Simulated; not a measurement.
Consider Sr₂Bi₂Se₃O₂.

Space group C2/m. Spin-orbit coupling, left out here, splits and shifts the levels of such heavy elements, by tenths of an eV up to several eV. The cell comes from a database of computed structures, not from a measurement.

```yaml
crystal:
  lattice:
    - [13.76375, 0.00000, 0.00000]
    - [0.00000, 4.13643, 0.00000]
    - [-5.40982, 0.00000, 8.07861]
  atoms:
    - { symbol: Sr, position: [0.60724, 0.50000, 0.89613] }
    - { symbol: Sr, position: [0.10724, 0.00000, 0.89613] }
    - { symbol: Sr, position: [0.39276, 0.50000, 0.10387] }
    - { symbol: Sr, position: [0.89276, 0.00000, 0.10387] }
    - { symbol: Bi, position: [0.80935, 0.50000, 0.36288] }
    - { symbol: Bi, position: [0.30935, 0.00000, 0.36288] }
    - { symbol: Bi, position: [0.19065, 0.50000, 0.63712] }
    - { symbol: Bi, position: [0.69065, 0.00000, 0.63712] }
    - { symbol: Se, position: [0.50000, 0.50000, 0.50000] }
    - { symbol: Se, position: [0.00000, 0.00000, 0.50000] }
    - { symbol: Se, position: [0.87044, 0.50000, 0.78313] }
    - { symbol: Se, position: [0.37044, 0.00000, 0.78313] }
    - { symbol: Se, position: [0.12956, 0.50000, 0.21687] }
    - { symbol: Se, position: [0.62956, 0.00000, 0.21687] }
    - { symbol: O, position: [0.18727, 0.50000, 0.85364] }
    - { symbol: O, position: [0.68727, 0.00000, 0.85364] }
    - { symbol: O, position: [0.81273, 0.50000, 0.14636] }
    - { symbol: O, position: [0.31273, 0.00000, 0.14636] }
```

Computed with DFT PBE, scalar-relativistic, plane waves, PAW.

Question: Which states lie at the band edges, or at the Fermi level if it is a metal?

Answer: It is gapped, with a Kohn–Sham gap of 1.2 eV on the k-point mesh. The top of the valence band: Se 4p (80 %) and Bi 6s (10 %) by Löwdin projection on a minimal orbital set; in space Se about 75 %, Bi about 15 %, O little and Sr little. The bottom of the conduction band: Bi 6p (60 %), Se 4p (20 %) and Se 4s (10 %) by Löwdin projection on a minimal orbital set; in space Se about 50 %, Bi about 40 %, Sr little and O little. The two measures disagree here: the projection uses a minimal set of atomic orbitals, while the spatial cells share out diffuse density by volume.

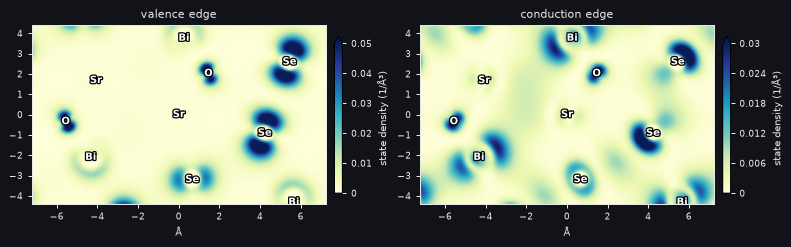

Computed densities of these states (windows −0.6 to 0.0 eV and +1.2 to +1.8 eV about the valence-band maximum) on the (010) plane of the conventional cell.

Core electrons are frozen (PAW), so the fields are smoothed inside the atomic spheres.

Run times: of two timed runs behind this (inputs of 9 atoms), the shorter needed 69 s of wall time and the longer 2.2 min, on 2 threads of Arm Neoverse N1. Launch command: `dft run input.yaml --threads 2 --pin off --max-ram 4096MiB --backend cpu --events-out ev --progress --plain --runs-dir out`. The hosts were shared, and the program was a development build.
